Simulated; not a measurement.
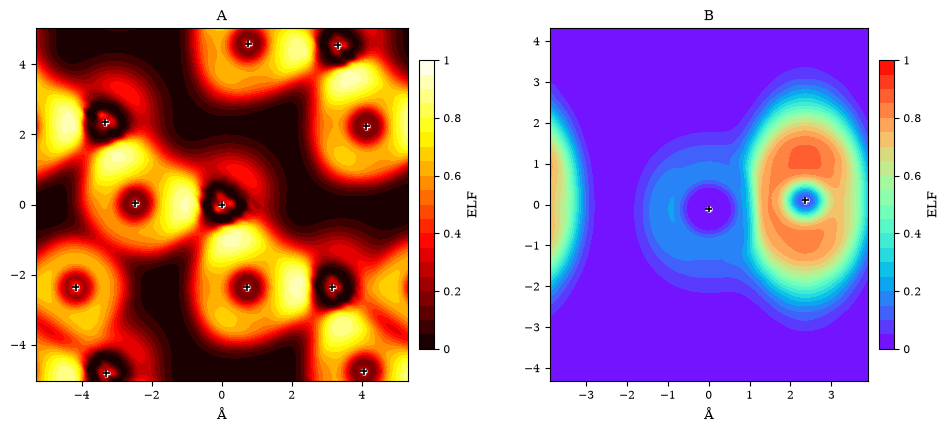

The electron localisation function of 2 systems, each on a plane through atoms (crosses mark nuclei in the plane).

Level of theory: DFT PBE, scalar-relativistic, plane waves, PAW.

System 1: ZnSe (slab), the (110) plane of the calculation cell, a cut from vacuum to vacuum. 

```
Zn Se
1.0
     4.08917    0.00000    0.00000
    -2.04459    3.54133    0.00000
     0.00000    0.00000   24.80091
Zn Se
1 1
Direct
  0.33333 0.66667 0.36858
  0.66667 0.33333 0.37738
```

System 2: Al16As17 (cell charge +1, with a compensating background) (cell with a defect), the (100) plane of the calculation cell. 

```xyz
33
Lattice="-5.7279 5.7279 -5.7279 -5.7279 -5.7279 5.7279 5.7279 5.7279 5.7279" Properties=species:S:1:pos:R:3 pbc="T T T"
Al   -5.6894    2.8708    2.8708
Al   -0.0069    5.7665   -0.0069
Al   -2.8571    2.8253    5.7211
Al   -0.0672    2.9312    2.9312
Al    2.8708    5.7665    2.8708
Al   -0.0068    2.8708    8.5533
Al   -0.0069   -0.0069    5.7665
Al    2.8708    2.8708    5.7665
Al    5.6607    5.6607    5.6607
Al   -2.7967   -2.7967    5.6607
Al   -2.8571    5.7211    2.8253
Al   -0.0068    8.5533    2.8708
Al   -2.7967    5.6607   -2.7967
Al    0.0387    5.7211    5.7211
Al   -2.9026    2.8708   -0.0069
Al   -2.9026   -0.0069    2.8708
As    4.2506    4.2506    4.2506
As   -1.4320    7.1599    1.4320
As    1.4320    9.9472    1.4320
As   -1.4773    4.3413    4.3413
As   -4.2959    1.4320   -1.4320
As   -1.3866    4.2506   -1.3866
As   -1.4320    1.4320    7.1599
As   -4.2959   -1.4320    1.4320
As   -1.5086    1.4320    1.4320
As    1.4320    4.3726    1.4320
As    1.4320    1.4320    9.9472
As   -1.3866   -1.3866    4.2506
As    1.4320    1.4320    4.3726
As   -7.0833    1.4320    1.4320
As   -4.2959    4.2959    1.4320
As   -4.2959    1.4320    4.2959
As    1.4320    1.4320    1.4320
```

### Which map belongs to which system?

Panel A is system 2, Al16As17: the plane holds Al and As. Al–As (2.44 Å): the ELF peaks at about 0.95 between the atoms. Panel B is system 1, ZnSe: the plane holds Zn and Se. Zn–Se (2.37 Å): the ELF is about 0.60 at the midpoint.

Wall time of the runs: PBE cell relaxation (2 atoms), 6.4 s on 4 threads of AMD EPYC 7R43 (Zen 3); PBE relaxation (33 atoms), 23 s on 4 threads of AMD EPYC 9R14 (Zen 4). Launch command of the longer: `dft run input.yaml --threads 4 --pin off --max-ram 6144MiB --backend cpu --events-out ev --progress --plain --runs-dir out`. The times give a sense of scale, and aren't a controlled comparison. The hosts were shared with other jobs. The program was a development build.
